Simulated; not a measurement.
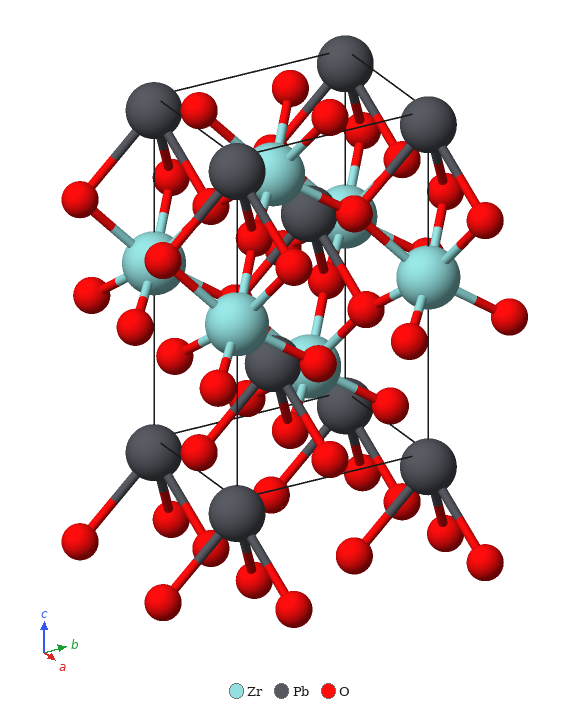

This ball-and-stick model is shown slightly off an axis. Atoms at the boundary of the conventional unit cell (the box) are drawn once for each face, edge or corner they touch. A few atoms beyond the faces are included.

Lattice parameters: a = 5.934 Å, b = 5.934 Å, c = 7.407 Å, α = 90.00°, β = 90.00°, γ = 120.00°.

The composition is ZrPbO3.

> Give the crystal system and centring.

Rhombohedral (trigonal R) lattice; the crystal system is trigonal.

> Identify the space group.

R3m (No. 160), with Zr on 3a, Pb on 3a and O on 9b.

> How many neighbours does Zr have, and of what kind?

Each Zr has six O in a distorted octahedral arrangement at about 2.0 to 2.2 Å. Some metal-metal contacts may not be counted.

> How many neighbours does O have, and of what kind?

Two Zr and one Pb (about 2.0 to 2.2 Å to Zr, 2.4 Å to Pb).

> What kind of network do the bonds form?

The bonds build a three-dimensional framework.

The initial geometry was a structure as deposited in the Crystallography Open Database. Earlier steps of the study may have refined or changed the cell and positions. It went into a calculation with the program.

The PBE phonon run behind this took 15 min (wall time) on one thread of Arm Neoverse V2, with a peak memory of 1.3 GiB. Launch command: `dft run input.yaml --threads 1 --pin off --max-ram 2560MiB --backend cpu --events-out ev --progress --plain --runs-dir out`. The host was shared, so the time is rough. The program was a development build.
